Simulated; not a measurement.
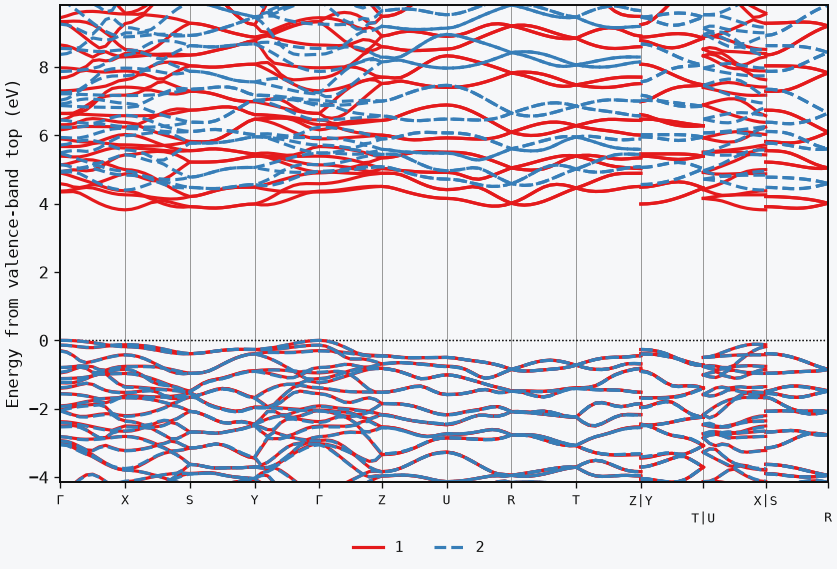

Band structures of ZrO₂, space group Pca2_1, 12 atoms in the cell (a = 5.26 Å, b = 5.07 Å, c = 5.08 Å, α = 90.00°, β = 90.00°, γ = 90.00°), by two methods on the same cell. Each is counted from its own valence-band top.

Which curve is which? The methods: r2SCAN, PBEsol.

Answer. 1 is PBEsol; 2 is r2SCAN. PBEsol gives a gap of 3.82 eV along the path and r2SCAN gives a gap of 4.40 eV along the path.

Settings. PBEsol: built-in PAW, no spin polarisation, no spin-orbit coupling, 5×5×5 k mesh, 420 eV cutoff, Fermi-Dirac smearing of 0.05 eV. r2SCAN: built-in PAW, no spin polarisation, no spin-orbit coupling, 5×5×5 k mesh, 500 eV cutoff, Fermi-Dirac smearing of 0.05 eV.

In reduced coordinates of the cell that was run, X is (0, 0.5, 0), S is (0, 0.5, 0.5), Y is (0, 0, 0.5), Z is (0.5, 0, 0), U is (0.5, 0.5, 0), R is (0.5, 0.5, 0.5) and T is (0.5, 0, 0.5). The PAW data sets were made with another functional. LDA, GGA and most meta-GGA functionals understate gaps. The usual form of ZrO2 is monoclinic.

Wall time of the runs with 12 atoms in the input: PBEsol band structure, 35 s on 4 threads of Intel Xeon at 2.7 GHz; r2SCAN band structure, 1.7 min on 4 threads of Arm Neoverse N1. Each time covers all that its run computed. The hosts were shared with other jobs. The program was a development build.
